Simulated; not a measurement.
HgTe: several calculations on one system

**1. Relaxation**

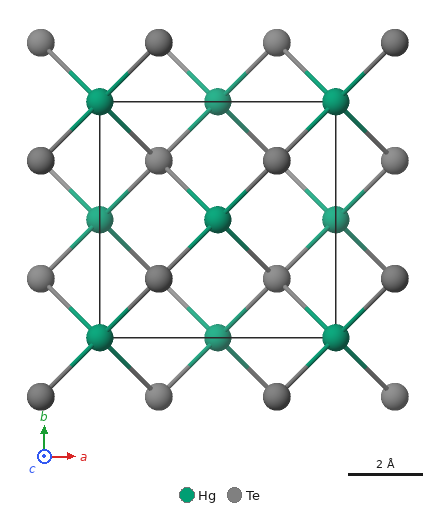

This is the input geometry for a relaxation of a crystal of HgTe (set up in F-43m). Style: ball-and-stick. Shown: the conventional cell (4 times the calculation's cell), along the c axis. Lengths and directions refer to the drawn axes.

Level of theory: DFT PBEsol, scalar-relativistic, plane waves, PAW.

Input
```yaml
crystal:
  lattice:
    - [0.0, 3.2235, 3.2235]
    - [3.2235, 0.0, 3.2235]
    - [3.2235, 3.2235, 0.0]
  atoms:
    - { symbol: Hg, position: [0.0, 0.0, 0.0] }
    - { symbol: Te, position: [0.75, 0.75, 0.75] }
basis:
  ecutwfc: 420
kpoints:
  mp_grid: { grid: [12, 12, 12] }
hamiltonian:
  xc: pbesol
scf:
  occupations: { method: gaussian, width: 0.1 }
output:
  forces: true
  stress: true
  eigenvalues: true
relax:
  adjacent_minimum: "off"
  f_tol: 0.005
  max_steps: 80
  cell: { stress_tol: 0.05 }
```

Run as
```bash
dft run input.yaml --threads 1 --pin off --max-ram 2560MiB --backend cpu --events-out ev --progress --plain --runs-dir out
```

Q: Predict the outcome.

A: The atoms keep their places relative to the cell (all moves are under 0.005 Å). The volume changes by +3.0 %, with a = b = c 6.447 → 6.512 Å (+1.0 %). Some distances before and after: Hg1–Te2 2.792 → 2.820 Å. The space group stays F-43m (No. 216). After 2 accepted moves (3 points after the start) the energy has fallen by 7.8 meV per cell of the calculation. All forces vanish by symmetry, so only the cell relaxes. The pressure goes from 1.31 to −0.05 GPa. The SCF was repeated once at an unchanged geometry on a basis and grid sized afresh for the cell, which shifted the energy by 0.4 meV per cell of the calculation at most.

After the run, drawn alike:

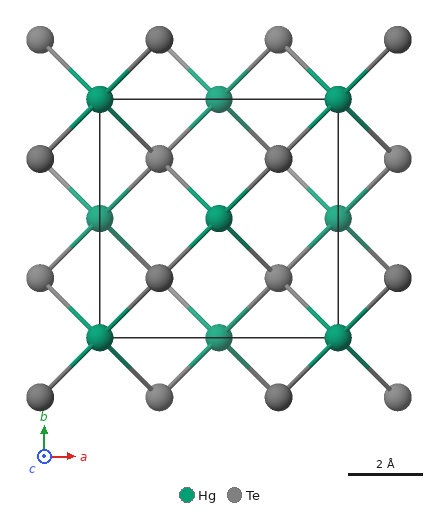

**2. Relaxation**

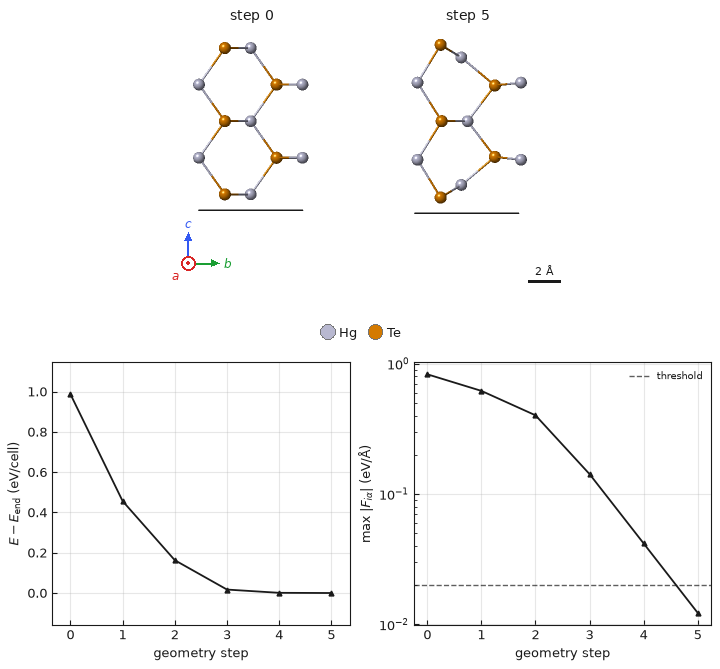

First and last geometry of a relaxation of a slab of composition HgTe (cut from the F-43m phase), with the history of the run. Style: ball-and-stick. Shown: the 2 × 1 repeat of the cell, outlined in the plane, without the vacuum, along the a axis.

Case: (1 1 0) slab, atoms relaxed. The slab is the (1 1 0) face of HgTe.

The calculation used an electronic-structure code, DFT PBEsol, scalar-relativistic, plane waves, PAW.

Input file:
```yaml
crystal:
  lattice:
    - [4.6045184592, 0.0, 0.0]
    - [0.0, 6.5117724532, 0.0]
    - [0.0, 0.0, 24.2090369185]
  atoms:
    - { symbol: Hg, position: [0.5, 0.5, 0.3098016673] }
    - { symbol: Te, position: [0.0, 0.25, 0.3098016673] }
    - { symbol: Hg, position: [0.0, 0.0, 0.4049008336] }
    - { symbol: Te, position: [0.5, 0.75, 0.4049008336] }
    - { symbol: Hg, position: [0.5, 0.5, 0.5] }
    - { symbol: Te, position: [0.0, 0.25, 0.5] }
    - { symbol: Hg, position: [0.0, 0.0, 0.5950991664] }
    - { symbol: Te, position: [0.5, 0.75, 0.5950991664] }
    - { symbol: Hg, position: [0.5, 0.5, 0.6901983327] }
    - { symbol: Te, position: [0.0, 0.25, 0.6901983327] }
basis:
  ecutwfc: 420
kpoints:
  mp_grid: { grid: [8, 6, 1] }
hamiltonian:
  xc: pbesol
scf:
  occupations: { method: gaussian, width: 0.1 }
output:
  forces: true
  eigenvalues: true
relax:
  adjacent_minimum: "off"
  f_tol: 0.02
  max_steps: 60
efield:
  axis: 3
  dipole_correction: true
  ramp_width: 0.04
```

Launched with:
```bash
dft run input.yaml --threads 1 --pin off --max-ram 2560MiB --backend cpu --events-out ev --progress --plain --runs-dir out
```

Question: Read the history and describe the run.

Answer: It converged. The energy falls by 0.987 eV per cell of the calculation in 5 geometry steps. Largest force component: 0.83 eV/Å at the start, 0.012 eV/Å at the end. The largest moves relative to the structure's centre, 0.69 Å, are those of Hg1 and Hg9. Hg9 goes at 30° to the normal (−c side). Largest moves by element: Hg 0.69 Å, Te 0.20 Å. The cell doesn't change. Some distances before and after: Hg1–Te4 2.820 → 2.753 Å, Hg1–Te2 2.820 → 2.761 Å, Hg3–Te6 2.820 → 2.864 Å, Hg7–Te10 2.820 → 2.788 Å. Bond angles that change, for instance: Hg1–Te2–Hg3 109.5° → 90.0°, Hg1–Te4–Hg5 109.5° → 92.5°, Te2–Hg1–Te4 109.5° → 123.1°.

**3. A change**

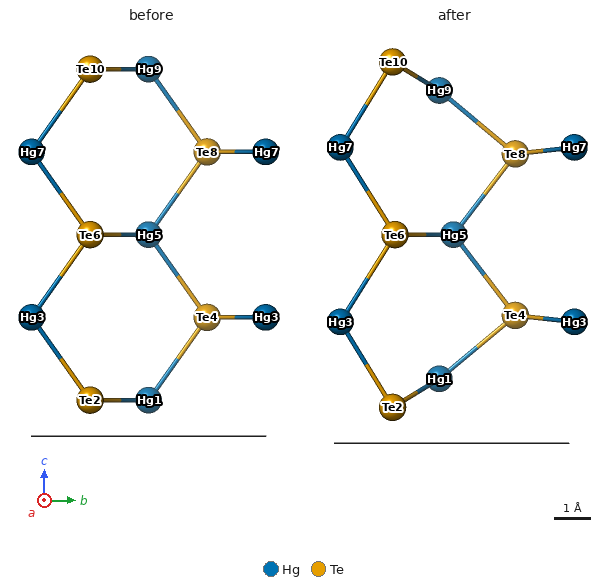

Left: a (1 1 0) slab of HgTe as cut from the relaxed bulk. Right: the same structure after one change, at the same scale. Style: ball-and-stick. Shown: the cell of the calculation, outlined in the plane, without the vacuum, along the a axis.

Theory: DFT PBEsol, scalar-relativistic, plane waves, PAW. (plane-wave cutoff 420 eV; occupations gaussian; smearing width 0.1 eV; no spin polarisation) The k-mesh is chosen for each cell (8×6×15, 8×6×1).

The atoms of the slab are relaxed at the bulk's in-plane cell.

Question: How do the computed properties respond?

Answer: The surface energy (mean of the two faces) falls from 0.45 to 0.19 J/m². The top spacing, between the HgTe and HgTe planes, goes from 2.30 to 2.07 Å (−10.0 %), the bottom one (HgTe to HgTe) from 2.30 to 2.07 Å (−10.0 %). The top plane rumples by 0.79 Å. The cell stays as it was. The largest moves relative to the structure's centre, 0.69 Å, are those of Hg1 and Hg9. Hg9 goes at 30° to the normal (−c side). By element the largest moves are Hg 0.69 Å, Te 0.20 Å. Some distances before and after: Hg–Te 2.820 → 2.753 to 2.864 Å.

Wall time of the runs, where recorded: PBEsol cell relaxation (2 atoms), 35 s; PBEsol single point (2 runs, 2 to 10 atoms), 28 to 95 s each; PBEsol relaxation (10 atoms), 8.3 min. They ran on one thread of Intel Xeon 6975P-C (Granite Rapids). This isn't a like-for-like benchmark. The hosts were shared, and the program was a development build.
